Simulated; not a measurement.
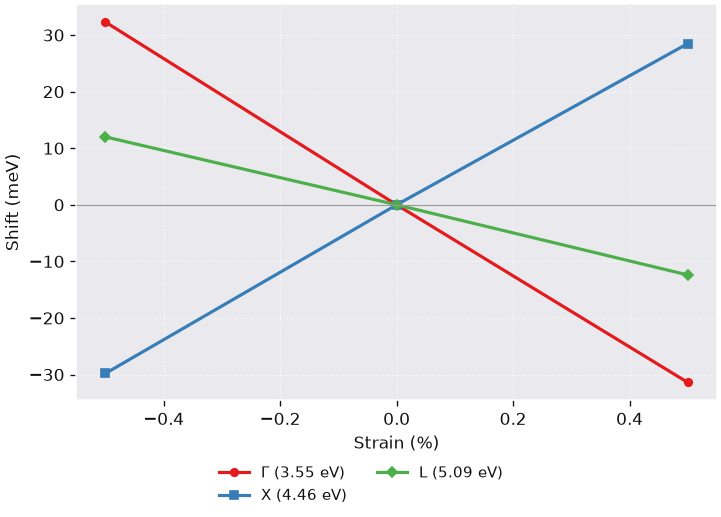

Shifts of the lowest conduction level at the points named, against the centre of the valence top at Γ (unstrained energies in the legend).

System: rocksalt KI, space group Fm-3m, 2 atoms in the primitive cell, in a cell relaxed beforehand; cubic a = 7.005 Å. Here all lengths are changed by ±0.5 %, and the atoms are carried along without relaxing. Computed with an electronic-structure code: PBEsol, built-in PAW set, spin-orbit coupling, no magnetisation, 6×6×6 k mesh, 420 eV cutoff, fixed occupations.

Q: How fast does each conduction level move?

A: For each 1 % of strain: −64 meV at Γ, +58 meV at X and −24 meV at L. Over dlnV = 3 % that gives deformation potentials of −2.1 eV at Γ, +1.9 eV at X and −0.8 eV at L, against the valence top.

The PAW data sets were made with another functional. LDA, GGA and most meta-GGA functionals understate gaps.

Timing: 3 timed runs behind this (inputs of 2 atoms) took 16 s of wall time each, on one thread of Arm Neoverse V1. The hosts were shared with other jobs. The program was a development build.
